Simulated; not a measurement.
System: Ca, space group Im-3m (No. 229).

The given structure:
```
CELL_PARAMETERS angstrom
-2.24000 2.24000 2.24000
2.24000 -2.24000 2.24000
2.24000 2.24000 -2.24000
ATOMIC_POSITIONS crystal
Ca 0.00000 0.00000 0.00000
```

Calculation: biaxial strain in the xy plane and strain along z of a crystal, fractional coordinates fixed, by plane-wave density functional theory with PAW datasets, free energies less that of the undisturbed cell. Level: PBE, no spin polarisation.

```csv
setting,value
wave cutoff,420 eV
k mesh,16×16×16
occupations,Gaussian
smearing width,0.15 eV
k shift,"(0, 0, 0) (mesh steps)"
start,as given
```

Predict the map of the energy change over strain zz and strain xx = yy. The grid: strain zz −0.03, 0, 0.03 ; strain xx = yy −0.03, 0, 0.03.

At the origin a neighbouring grid point lies 9.13 meV/atom lower, so the given structure isn't at the minimum of this landscape. The energy change is least, −9.13 meV/atom, at strain zz of 0 and strain xx = yy of −0.03, and largest, 40.00 meV/atom, at strain zz of 0.03 and strain xx = yy of 0.03.

Energy change (meV/atom); rows strain xx = yy, columns strain zz:
|  | −0.03 | 0 | 0.03 |
| --- | --- | --- | --- |
| −0.03 | −7.40 | −9.13 | −7.33 |
| 0 | −6.51 | 0.00 | 9.79 |
| 0.03 | 9.73 | 23.28 | 40.00 |

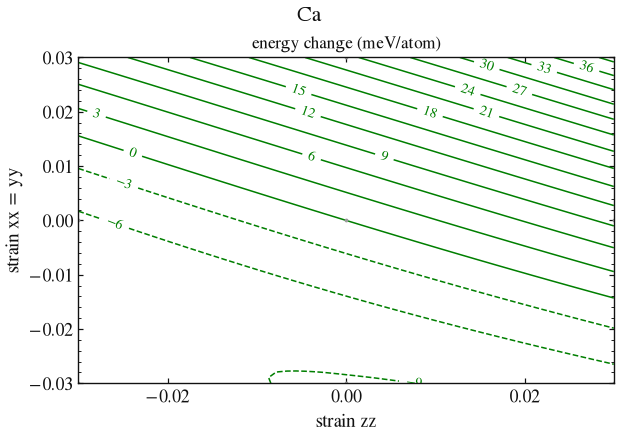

Limits of the calculation: reference crystal is not relaxed.

Run times: 9 of the runs behind this (PBE single point) took 3.1 to 8.4 s of wall time each (median 7.5 s), on one thread (processor not recorded). Launch command: `dft run input.yaml --threads 1 --pin off --max-ram 1228MiB --backend cpu --events-out ev --progress --plain --runs-dir out`. The program was a development build.
